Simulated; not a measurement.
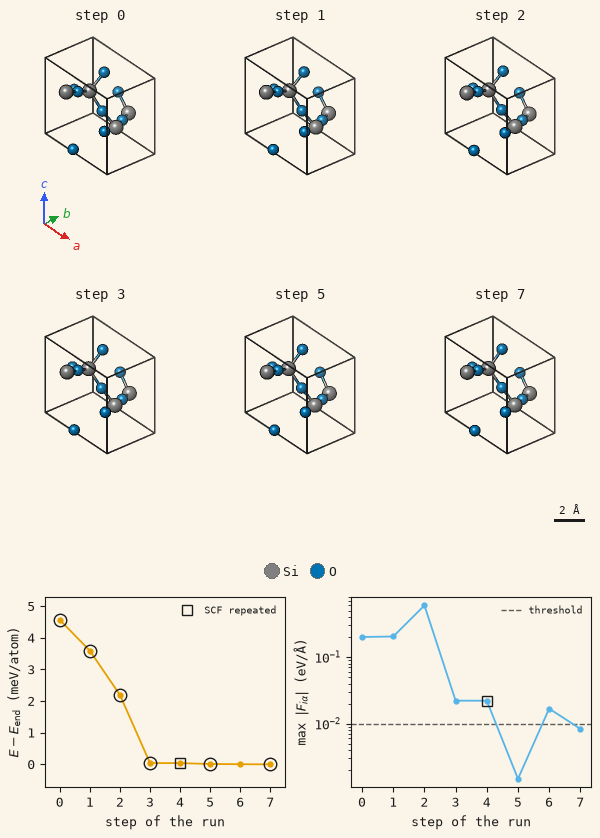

Frames of a relaxation of crystalline SiO2 (set up in P2_1), marked on the history of the run. A ball-and-stick model of the cell of the calculation, seen slightly off an axis.

Case: the database's cell, atoms relaxed.

The calculation used an electronic-structure code, DFT LDA, scalar-relativistic, plane waves, PAW.

The input:
```yaml
crystal:
  lattice:
    - [5.186797, 0.0, 0.0]
    - [0.0, 8.464716, 0.0]
    - [-2.551056, 0.0, 4.561638]
  atoms:
    - { symbol: Si, position: [0.622418, 0.93879, 0.352393] }
    - { symbol: Si, position: [0.377582, 0.43879, 0.647607] }
    - { symbol: Si, position: [0.289101, 0.06358, 0.685681] }
    - { symbol: Si, position: [0.710899, 0.56358, 0.314319] }
    - { symbol: O, position: [0.938629, 0.026641, 0.529064] }
    - { symbol: O, position: [0.061371, 0.526641, 0.470936] }
    - { symbol: O, position: [0.440817, 0.012241, 0.026405] }
    - { symbol: O, position: [0.563709, 0.465108, 0.476241] }
    - { symbol: O, position: [0.333517, 0.251141, 0.665983] }
    - { symbol: O, position: [0.559183, 0.512241, 0.973595] }
    - { symbol: O, position: [0.436291, 0.965108, 0.523759] }
    - { symbol: O, position: [0.666483, 0.751141, 0.334017] }
basis:
  ecutwfc: 420
kpoints:
  mp_grid: { grid: [6, 4, 6] }
hamiltonian:
  xc: lda
scf:
  occupations: { method: gaussian, width: 0.02 }
output:
  forces: true
  stress: true
  eigenvalues: true
relax:
  adjacent_minimum: "off"
  f_tol: 0.01
  max_steps: 40
```

Command:
```bash
dft run input.yaml --threads 2 --pin off --max-ram 5120MiB --backend cpu --events-out ev --progress --plain --runs-dir out
```

What happens along the run?

Answer. The energy falls by 4.6 meV per atom in 6 accepted moves (7 points after the start). Largest force component: 0.2 eV/Å at the start, 0.0084 eV/Å at the end. 1 step only repeated the SCF at the same geometry. The forces were under the threshold at step 5 (counted from 0), but the run went on from there. The largest moves, 0.21 Å, are those of O7 and O10. O7 goes roughly along [3 0 −1]. By element the largest moves are O 0.21 Å, Si 0.12 Å. The cell doesn't change. Near-neighbour distances that change, for instance: Si1–O11 1.621 → 1.605 Å, Si1–O12 1.614 → 1.601 Å, Si1–O5 1.618 → 1.605 Å. Among the angles between lasting bonds that change: Si1–O11–Si3 156.8° → 165.5°, Si1–O7–Si3 170.2° → 176.0°, Si1–O5–Si3 162.4° → 168.0°. The space group stays P2_1 (No. 4). The run took 2.8 min on 2 threads of AMD EPYC 7R43 64-Core Processor (Zen 3), with other jobs on the host, peak memory 0.7 GiB. From step 0 to 1: O atoms move most (0.02 Å), energy −1.0 meV per atom. From step 1 to 2: O atoms move most (0.10 Å), energy −1.4 meV per atom. From step 2 to 3: O atoms move most (0.06 Å), energy −2.2 meV per atom. From step 3 to 5: O atoms move most (0.03 Å), energy 0.0 meV per atom. From step 5 to 7: O atoms move most (0.04 Å), energy 0.0 meV per atom.

| step | E − E(0), meV/atom | largest force component, eV/Å | note |
| --- | --- | --- | --- |
| 0 | 0.00 | 0.2003 |  |
| 1 | -0.98 | 0.2037 |  |
| 2 | -2.38 | 0.5968 |  |
| 3 | -4.53 | 0.0221 |  |
| 4 | -4.53 | 0.0221 | same geometry, SCF repeated |
| 5 | -4.56 | 0.0015 |  |
| 6 | -4.56 | 0.0168 |  |
| 7 | -4.57 | 0.0084 |  |
